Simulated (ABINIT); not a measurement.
Optical-spectrum calculation of TaRu (part 1 of 2)

TaRu (2 atoms in the cell), computed with Kohn-Sham DFT of a periodic cell, PBEsol, PseudoDojo NC SR PBEsol v0.4.1 standard, no spin polarisation (ABINIT 10.8.3).

The structure derives from an entry of the Crystallography Open Database.

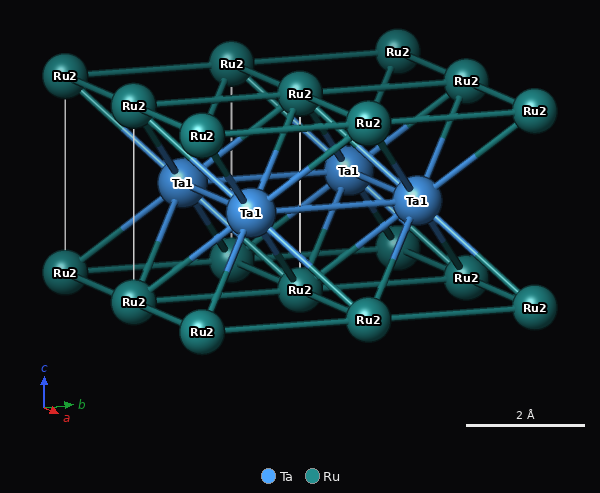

**Figure 1.** The input geometry (ball-and-stick view of the cell of the calculation, repeated 2 × 2 × 1, seen slightly off an axis; atoms are numbered from 1 in the order of the input). An atom can appear more than once, as a periodic image.

Input file
```
# Datasets
ndtset 3

# Pseudopotentials
pp_dirpath "./"
pseudos "Ta.upf, Ru.upf"

# Structure
acell 5.7693338585 5.7693338585 6.4042818364
rprim
     1.0000000000     0.0000000000     0.0000000000
     0.0000000000     1.0000000000     0.0000000000
     0.0000000000     0.0000000000     1.0000000000
ntypat 2
znucl 73 44
natom 2
typat 1 2
xred
            1/2            1/2            1/2
            0.0            0.0            0.0

# Plane-wave basis
ecut 38.0

# k points
ngkpt 16 16 12
nshiftk 1
shiftk 0.5 0.5 0.5
istwfk *1

# Exchange and correlation
ixc -116133

# Bands and occupations
occopt 7
tsmear 0.00499791

# SCF cycle
nstep 80

# Output
iomode 3
prteig 0
prtebands 0

# Dataset 1: ground state
nband1 19
tolvrs1 1.0e-12
prtden1 1
prtwf1 0
kptopt1 1

# Dataset 2: empty bands at fixed density
iscf2 -3
getden2 1
nband2 26
nbdbuf2 4
tolwfr2 1.0e-12
nstep2 120
prtden2 0
kptopt2 1

# Dataset 3: wave functions and velocity matrix elements in the full zone
optdriver3 8
wfk_task3 "wfk_optics_fullbz"
getwfk3 2
nband3 22
kptopt3 1
prtevk3 1
inclvkb3 2
```

File optic.abi
```
&FILES
 ddkfile_1 = 'runo_DS3_1_EVK.nc',
 ddkfile_2 = 'runo_DS3_2_EVK.nc',
 ddkfile_3 = 'runo_DS3_3_EVK.nc',
 wfkfile = 'runo_DS3_WFK.nc'
/
&PARAMETERS
 broadening = 0.001837,
 domega = 0.002,
 maxomega = 0.8,
 scissor = 0.000000,
 tolerance = 0.002
/
&COMPUTATIONS
 num_lin_comp = 2,
 lin_comp = 11,33,
 num_nonlin_comp = 0
/
```

Command:
```bash
mpirun --bind-to none -np 4 abinit run.abi > log 2>&1
optic optic.abi > optic.log 2>&1
```

The program's output
```
.Version 10.8.3 of ABINIT
 DATASET    1 : space group P4/m m m (#123); Bravais tP (primitive tetrag.)
================================================================================
 Values of the parameters that define the memory need for DATASET  1.
     intxc =       0    ionmov =       0      iscf =       7    lmnmax =       8
     lnmax =       8     mgfft =      36  mpssoang =       4    mqgrid =    3001
     natom =       2  nloc_mem =       1    nspden =       1   nspinor =       1
    nsppol =       1      nsym =      16    n1xccc =    2501    ntypat =       2
    occopt =       7   xclevel =       2
       mpw =        2418          nfft =       46656          nkpt =         216
================================================================================
================================================================================

 DATASET    2 : space group P4/m m m (#123); Bravais tP (primitive tetrag.)
================================================================================
 Values of the parameters that define the memory need for DATASET  2.
     intxc =       0    ionmov =       0      iscf =      -3    lmnmax =       8
     lnmax =       8     mgfft =      36  mpssoang =       4    mqgrid =    3001
     natom =       2  nloc_mem =       1    nspden =       1   nspinor =       1
    nsppol =       1      nsym =      16    n1xccc =    2501    ntypat =       2
    occopt =       7   xclevel =       2
       mpw =        2418          nfft =       46656          nkpt =         216
================================================================================
================================================================================

 DATASET    3 : space group P4/m m m (#123); Bravais tP (primitive tetrag.)
================================================================================
 Values of the parameters that define the memory need for DATASET  3.
     intxc =       0    ionmov =       0      iscf =       7    lmnmax =       8
     lnmax =       8     mgfft =      36  mpssoang =       4    mqgrid =    3001
     natom =       2  nloc_mem =       1    nspden =       1   nspinor =       1
    nsppol =       1      nsym =      16    n1xccc =    2501    ntypat =       2
    occopt =       7   xclevel =       2
       mpw =        2418          nfft =       46656          nkpt =         216
================================================================================
================================================================================

--------------------------------------------------------------------------------
------------- Echo of variables that govern the present computation ------------
--------------------------------------------------------------------------------
 -outvars: echo values of preprocessed input variables --------
            acell      5.7693338585E+00  5.7693338585E+00  6.4042818364E+00 Bohr
              amu      1.80947900E+02  1.01070000E+02
             ecut      3.80000000E+01 Hartree
           getden1          0
           getden2          1
           getden3          0
           getwfk1          0
           getwfk2          0
           getwfk3          2
             iscf1          7
             iscf2         -3
             iscf3          7
              ixc     -116133
           jdtset        1    2    3
                       outvar_i_n : Printing only first  50 k-points.
         kptrlatt       16    0    0      0   16    0      0    0   12
          kptrlen      7.68513820E+01
            natom           2
            nband1         19
            nband2         26
            nband3         22
           nbdbuf1          0
           nbdbuf2          4
           nbdbuf3          0
           ndtset           3
            ngfft          36      36      36
             nkpt         216
            nstep1         80
            nstep2        120
            nstep3         80
             nsym          16
           ntypat           2
                       prtocc : prtvol=0, do not print more k-points.
                       prtocc : prtvol=0, do not print more k-points.
                       prtocc : prtvol=0, do not print more k-points.
           occopt           7
        optdriver1          0
        optdriver2          0
        optdriver3          8
           prtden1          1
           prtden2          0
           prtden3          1
        prtebands           0
           prteig           0
           prtevk1          0
           prtevk2          0
           prtevk3          1
            prtwf1          0
            prtwf2          1
            prtwf3          1
           shiftk      5.00000000E-01  5.00000000E-01  5.00000000E-01
          spgroup         123
           tolvrs1     1.00000000E-12
           tolvrs2     0.00000000E+00
           tolvrs3     0.00000000E+00
           tolwfr1     0.00000000E+00
           tolwfr2     1.00000000E-12
           tolwfr3     0.00000000E+00
           tsmear      4.99791000E-03 Hartree
            typat      1  2
         wfk_task1          0
         wfk_task2          0
         wfk_task3          7
                       outvars : Printing only first  50 k-points.
           xangst      1.5264999990E+00  1.5264999990E+00  1.6944999989E+00
                       0.0000000000E+00  0.0000000000E+00  0.0000000000E+00
            xcart      2.8846669293E+00  2.8846669293E+00  3.2021409182E+00
                       0.0000000000E+00  0.0000000000E+00  0.0000000000E+00
             xred      5.0000000000E-01  5.0000000000E-01  5.0000000000E-01
                       0.0000000000E+00  0.0000000000E+00  0.0000000000E+00
            znucl       73.00000   44.00000

================================================================================

 chkinp: Checking input parameters for consistency, jdtset=   1.

 chkinp: Checking input parameters for consistency, jdtset=   2.

 chkinp: Checking input parameters for consistency, jdtset=   3.

================================================================================
== DATASET  1 ==================================================================

--- !DatasetInfo
iteration_state: {dtset: 1, }
dimensions: {natom: 2, nkpt: 216, mband: 19, nsppol: 1, nspinor: 1, nspden: 1, mpw: 2418, }
cutoff_energies: {ecut:  38.0, pawecutdg:  -1.0, }
electrons: {nelect:   2.90000000E+01, charge:   0.00000000E+00, occopt:   7.00000000E+00, tsmear:   4.99791000E-03, }
meta: {optdriver: 0, ionmov: 0, optcell: 0, iscf: 7, paral_kgb: 0, }
...

 Real(R)+Recip(G) space primitive vectors, cartesian coordinates (Bohr,Bohr^-1):
 R(1)=  5.7693339  0.0000000  0.0000000  G(1)=  0.1733302  0.0000000  0.0000000
 R(2)=  0.0000000  5.7693339  0.0000000  G(2)=  0.0000000  0.1733302  0.0000000
 R(3)=  0.0000000  0.0000000  6.4042818  G(3)=  0.0000000  0.0000000  0.1561455
 Unit cell volume ucvol=  2.1316789E+02 bohr^3
 Angles (23,13,12)=  9.00000000E+01  9.00000000E+01  9.00000000E+01 degrees

 getcut: wavevector=  0.0000  0.0000  0.0000  ngfft=  36  36  36
         ecut(hartree)=     38.000   => boxcut(ratio)=   2.02570

--- Pseudopotential description ------------------------------------------------
- pspini: atom type   1  psp file is ./Ta.upf
  73.00000  13.00000  180301                  znucl, zion, pspdat
12 -116133 3 -1 1432                          pspcod,pspxc,lmax,lloc,mmax
     nproj     2     2     2     2

- pspini: atom type   2  psp file is ./Ru.upf
  44.00000  16.00000  180301                  znucl, zion, pspdat
12 -116133 2 -1 1584                          pspcod,pspxc,lmax,lloc,mmax
     nproj     2     2     2     0

   1.21659912E+03                                ecore*ucvol(ha*bohr**3)
--------------------------------------------------------------------------------

================================================================================

--- !BeginCycle
iteration_state: {dtset: 1, }
solver: {iscf: 7, nstep: 80, nline: 4, wfoptalg: 0, }
tolerances: {tolvrs: 1.00E-12, }
...

     iter   Etot(hartree)      deltaE(h)  residm     vres2
 ETOT  1  -165.86091291062    -1.659E+02 2.814E-01 7.518E+02
 ETOT  2  -164.64632185310     1.215E+00 1.829E-01 7.278E+03
 ETOT  3  -166.10708685582    -1.461E+00 2.693E-02 9.216E+01
 ETOT  4  -166.12620908189    -1.912E-02 1.452E-02 5.183E+00
 ETOT  5  -166.12728866705    -1.080E-03 4.233E-03 2.640E-02
 ETOT  6  -166.12729529909    -6.632E-06 2.262E-03 4.308E-03
 ETOT  7  -166.12729614072    -8.416E-07 6.641E-04 1.049E-04
 ETOT  8  -166.12729615995    -1.922E-08 6.128E-04 8.740E-07
 ETOT  9  -166.12729616012    -1.702E-10 3.826E-04 5.790E-08
 ETOT 10  -166.12729616013    -1.160E-11 4.207E-04 1.873E-10
 ETOT 11  -166.12729616013    -4.093E-12 2.504E-04 9.249E-12
 ETOT 12  -166.12729616013     1.819E-12 2.590E-04 9.270E-15

 At SCF step   12       vres2   =  9.27E-15 < tolvrs=  1.00E-12 =>converged.

 Cartesian components of stress tensor (hartree/bohr^3)
  sigma(1 1)=  1.92246192E-04  sigma(3 2)=  0.00000000E+00
  sigma(2 2)=  1.92246192E-04  sigma(3 1)=  0.00000000E+00
  sigma(3 3)=  1.64396399E-04  sigma(2 1)=  0.00000000E+00
```
